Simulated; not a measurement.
# Run report: Hf2CN, single-point calculation

The run: single-point calculation of Hf2CN (R-3m, 4 atoms in the cell). Method and program: DFT, PBE, plane waves, PAW, no spin polarisation.

The structure derives from a Materials Project entry. Some settings of this run were made unusual or wrong on purpose. Figures and captions count atoms from 1; the log counts them from 0 in places.

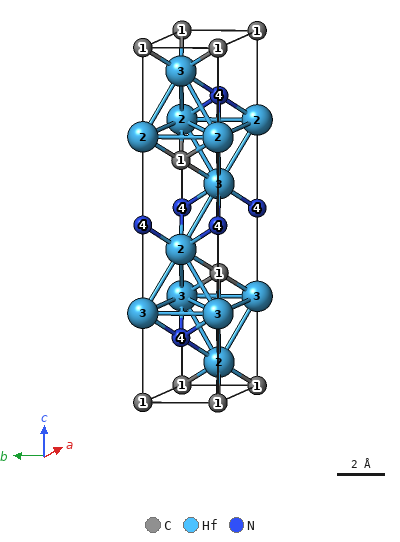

Fig. 1: The structure (ball-and-stick view of the cell 3 times as large as that of the calculation, set on its symmetry axes, seen at an oblique angle; atoms are numbered from 1 in the order of the input). An atom can appear more than once, as a periodic image.

### Input file
```yaml
crystal:
  lattice:
    - [1.616818062328, 0.9334703435159, 5.288304972405]
    - [-1.616818062328, 0.9334703435159, 5.288304972405]
    - [2.64176366072e-34, -1.866940687032, 5.288304972405]
  atoms:
    - { symbol: C, position: [-4.275766070828e-22, -4.275766070828e-22, -4.275766070828e-22] }
    - { symbol: Hf, position: [0.7486296203387, 0.7486296203387, 0.7486296203387] }
    - { symbol: Hf, position: [0.2513703796613, 0.2513703796613, 0.2513703796613] }
    - { symbol: "N", position: [0.5, 0.5, 0.5] }
basis:
  ecutwfc: 420
  ecutrho_ratio: 4
kpoints:
  mp_grid: { grid: [8, 8, 8] }
hamiltonian:
  xc: pbe
scf:
  occupations: { method: gaussian, width: 0.05 }
  convergence: { dr2_threshold: 1.0e-16 }
  max_iter: 80
output:
  forces: true
  stress: true
```

Run as:
```bash
dft run input.yaml --threads 4 --pin off --max-ram 8192MiB --backend cpu --events-out ev --progress --plain --runs-dir out
```

### Log
```
basis.fft_grid_basis auto: the FFT boxes are laid along the combinations [[1, 0, -1], [0, 1, -1], [0, 0, 1]] of the cell's own vectors, 3.234, 3.234 and 5.608 Å long. The dense box has 24×24×40 points. Along the cell's own vectors, as sized, it would have 40×40×40, 2.78 times as many. Of the 12 symmetry operations that the crystal satisfies within crystal.symmetry.tolerance (time reversal apart; of a slab, those that keep its plane) the dense box along the cell's own vectors carries 12, and the one as laid loses 8 of those. basis.fft_grid_basis: typed keeps the cell's own vectors: state it where this run's energies or levels are differenced outside the engine with another run's, or held beside a run that keeps those vectors.
Engine: dft, aarch64-unknown-linux-gnu
Pseudopotentials: kind: paw
Pseudopotential: C, paw, valence charge 4, recommended cutoff 420 eV (normal), C.paw
Pseudopotential: Hf, paw, valence charge 26, recommended cutoff 420 eV (normal), Hf.paw
Pseudopotential: N, paw, valence charge 5, recommended cutoff 420 eV (normal), N.paw
Functional definition: PBE
  parameter kappa = 0.804
  parameter beta = 0.06672455060314922
  exchange = pbe_x(kappa = kappa, mu = beta*pi^2/3)
  correlation = pbe_c(beta = beta)
Crystal: 4 atoms, lattice volume = 47.888 Å³
Basis set: ecut = 420 eV, 923 PW (Γ), FFT grids on a1−a3, a2−a3, a3, exchange–correlation on 48×48×80 points (8 copies of the dense FFT grid, shifted against one another)
Bands: 36, of which v1, the nominal top of the filled ones, is band 31 counted from 1 (30 counted from 0)
Symmetry: 12 space group operations
Space group: R-3m (ITA 166), of the structure as read, at distance tolerance 3.6e-5 Å
k-points: 65 of 512
Non-local potential: C, projectors of the file, l = 0: 2, l = 1: 2, l = 2: 1
Non-local potential: Hf, projectors of the file, l = 0: 3, l = 1: 2, l = 2: 2, l = 3: 3
Non-local potential: N, projectors of the file, l = 0: 2, l = 1: 2, l = 2: 1
PAW form: soft (Blöchl's): semilocal exchange-correlation on the pseudo side does not see the compensation charge
PAW one-centre angular grid: C, 110 points (default); XC on 64 Gauss nodes
PAW one-centre angular grid: Hf, 590 points (default); XC on 64 Gauss nodes
PAW one-centre angular grid: N, 110 points (default); XC on 64 Gauss nodes
Initial density: superposition of atomic densities (neutral atoms: chi_scale 0, normalization atom), corrected by the library's trained network
Initial wavefunctions: pseudopotential atomic-orbital guess
Functional: x = pbe(κ = 0.804, μ = 0.2195149727645171), c = pbe(β = 0.06672455060314922)
SCF iter   1: F=—  HF=-32083.093654 eV  |F-HF|=—  |Δ(HF+E_count)|=         —  Δρ=4.03e-3  dr2=2.09e-2  ethr=1.77e-3  ⟨swp⟩=4.9  Hψ=7369  notcnv=0
preconditioner: auto → Resta (q_TF=auto, 2.841 Å⁻¹)  ε∞=6.3  [insulator: Δε(μ)=0.107 eV  Ē_g=17.575 eV  σ=0.050 eV  W_gap=0.66  n_scr=22 (ndim 8)  ℏωp=40.5 eV  f_vac=0.000  D(μ)=0.26/eV (n_scr^D=0)  ε∞_Penn≈6.3]
SCF iter   2: F=—  HF=-32083.089621 eV  |F-HF|=—  |Δ(HF+E_count)|=   4.03e-3  Δρ=1.43e-3  dr2=1.96e-3  ethr=3.42e-5  ⟨swp⟩=2.0  Hψ=3621  notcnv=0  defer=75
SCF iter   3: F=—  HF=-32083.089215 eV  |F-HF|=—  |Δ(HF+E_count)|=   4.06e-4  Δρ=7.65e-4  dr2=3.99e-4  ethr=3.21e-6  ⟨swp⟩=2.0  Hψ=2707  notcnv=0  defer=75
SCF iter   4: F=—  HF=-32083.089168 eV  |F-HF|=—  |Δ(HF+E_count)|=   4.76e-5  Δρ=3.55e-4  dr2=5.90e-5  ethr=6.55e-7  ⟨swp⟩=2.1  Hψ=4007  notcnv=0  defer=75
SCF iter   5: F=—  HF=-32083.089104 eV  |F-HF|=—  |Δ(HF+E_count)|=   6.35e-5  Δρ=8.42e-5  dr2=1.82e-6  ethr=9.68e-8  ⟨swp⟩=2.2  Hψ=4388  notcnv=0  defer=75
SCF iter   6: F=—  HF=-32083.089105 eV  |F-HF|=—  |Δ(HF+E_count)|=   1.12e-6  Δρ=2.79e-5  dr2=2.94e-7  ethr=2.98e-9  ⟨swp⟩=2.8  Hψ=4489  notcnv=0  defer=75
SCF iter   7: F=—  HF=-32083.089105 eV  |F-HF|=—  |Δ(HF+E_count)|=   1.02e-7  Δρ=6.47e-6  dr2=1.44e-8  ethr=4.81e-10  ⟨swp⟩=2.1  Hψ=4249  notcnv=0  defer=75
SCF iter   8: F=—  HF=-32083.089105 eV  |F-HF|=—  |Δ(HF+E_count)|=  8.44e-10  Δρ=1.27e-6  dr2=4.88e-10  ethr=2.35e-11  ⟨swp⟩=2.4  Hψ=4101  notcnv=0  defer=75
SCF iter   9: F=—  HF=-32083.089105 eV  |F-HF|=—  |Δ(HF+E_count)|=  2.11e-10  Δρ=3.65e-7  dr2=6.79e-11  ethr=7.99e-13 (applied; sched 1.00e-12)  ⟨swp⟩=2.4  Hψ=4286  notcnv=0  defer=76
SCF iter  10: F=—  HF=-32083.089105 eV  |F-HF|=—  |Δ(HF+E_count)|=  1.46e-11  Δρ=8.34e-8  dr2=3.10e-12  ethr=1.11e-13 (applied; sched 1.00e-12)  ⟨swp⟩=2.1  Hψ=3745  notcnv=0  defer=78
SCF iter  11: F=—  HF=-32083.089105 eV  |F-HF|=—  |Δ(HF+E_count)|=  1.09e-11  Δρ=2.81e-8  dr2=3.88e-13  ethr=5.08e-15 (applied; sched 1.00e-12)  ⟨swp⟩=2.3  Hψ=4229  notcnv=0  defer=78
SCF iter  12: F=—  HF=-32083.089105 eV  |F-HF|=—  |Δ(HF+E_count)|=    0.00e0  Δρ=1.13e-8  dr2=5.14e-14  ethr=6.36e-16 (applied; sched 1.00e-12)  ⟨swp⟩=2.3  Hψ=4398  notcnv=0  defer=78
SCF iter  13: F=—  HF=-32083.089105 eV  |F-HF|=—  |Δ(HF+E_count)|=  1.46e-11  Δρ=1.76e-9  dr2=1.44e-15  ethr=8.43e-17 (applied; sched 1.00e-12)  ⟨swp⟩=2.1  Hψ=3803  notcnv=0  defer=78
SCF iter  14: F=—  HF=-32083.089105 eV  |F-HF|=—  |Δ(HF+E_count)|=  7.28e-12  Δρ=4.24e-10  dr2=6.43e-17  ethr=1.00e-12  ⟨swp⟩=3.0  Hψ=8740  notcnv=0
SCF iter  15: F=-32083.089105 eV  HF=-32083.089105 eV  |F-HF|=1.09e-11  |Δ(HF+E_count)|=  7.28e-12  Δρ=1.23e-10  dr2=6.68e-18  ethr=1.00e-12  ⟨swp⟩=3.1  Hψ=5515  notcnv=0
SCF 1 converged in 15 iterations: F = -32083.089105 eV  dr2 = 6.68e-18
  greatest PAW one-centre occupation: 0.998 electrons in one spin orbital (limit 2), on the Hf atom at site 2 (counted from 0), in its partial waves of l = 0
```

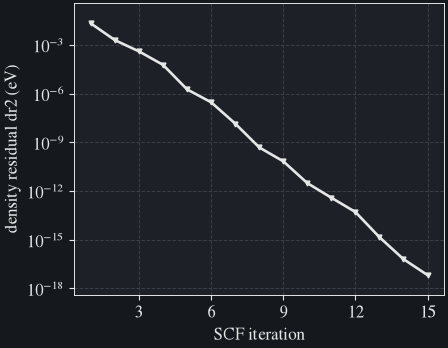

Fig. 2: Convergence of the self-consistent field: density residual dr2 against the SCF iteration. The residual falls at every step.

```
SCF converged after 15 iterations
Free energy (F): -32083.089105 eV
Harris-Foulkes:  -32083.089105 eV  (|F-HF|=1.09e-11)
Internal energy: -32083.088770 eV  (E = F + TS)
E sigma→0 (E₀):  -32083.088937 eV
Entropy (-TS):   -0.000336 eV (-0.084 meV/atom)
Fermi energy:    22.326430 eV
--- Per-component energies (eV) ---
  E_band       = 298.551298
  E_kinetic    = 1069.721211
  E_local      = -9681.029666  (includes V_loc(G=0)·N_el)
  E_nonlocal   = -2415.079577
  E_hartree    = 4589.000485
  E_xc         = -711.346798
  E_vxc        = -672.784211  (∫ρ·V_xc dr)
  E_paw        = -14081.892597  (= ΣΔE_a)
  E_vpaw       = 2819.722470  (= ΣTr[D̂ρ^β])
  E_aug_tail   = 0.000100  (compensation charges beyond the density's cutoff)
  E_ewald      = -10852.461928
  E_smearing   = -0.000336  (= −TS)
  E_closure    = 0.000000  (closes the sum)
  Σ components = -32083.089105   (vs F -32083.089105, Δ=0.00e0)
--- Forces (eV/Å), atoms counted from 1 ---
  atom   1  C      0.00000000    -0.00000000    -0.00000000
  atom   2  Hf    -0.00000000     0.00000000    -0.00014351
  atom   3  Hf     0.00000000    -0.00000000     0.00014351
  atom   4  N      0.00000000     0.00000000    -0.00000000
  max |Σ_I F_I| component: 2.31e-18 eV/Å
--- Stress (GPa, compression-positive) ---
        4.725537       0.000000       0.000000
        0.000000       4.725537      -0.000000
        0.000000      -0.000000       4.731711
  P = ⅓ Tr σ = 4.7276 GPa (47.276 kbar)
```

### Outcome

| quantity | value |
| --- | --- |
| outcome | converged |
| space group (tolerance 0.01 Å) | R-3m (166) |
| electrons treated | 61 |
| free energy | −32083.0891 eV |
| Fermi energy | 22.326 eV |
| pressure | 4.73 GPa |
| largest force (length of the vector) | under 0.001 eV/Å |
| hardware | 4 threads of Arm Neoverse V1, 24 GiB of memory available, shared host |
| wall time | 2.5 s (CPU time 9.3 s) |
| peak memory | 0.41 GiB |

### Notes

This input holds a deliberate fault: an extremely tight threshold (`scf.convergence.dr2_threshold`). The threshold was met all the same, at the cost of more iterations.
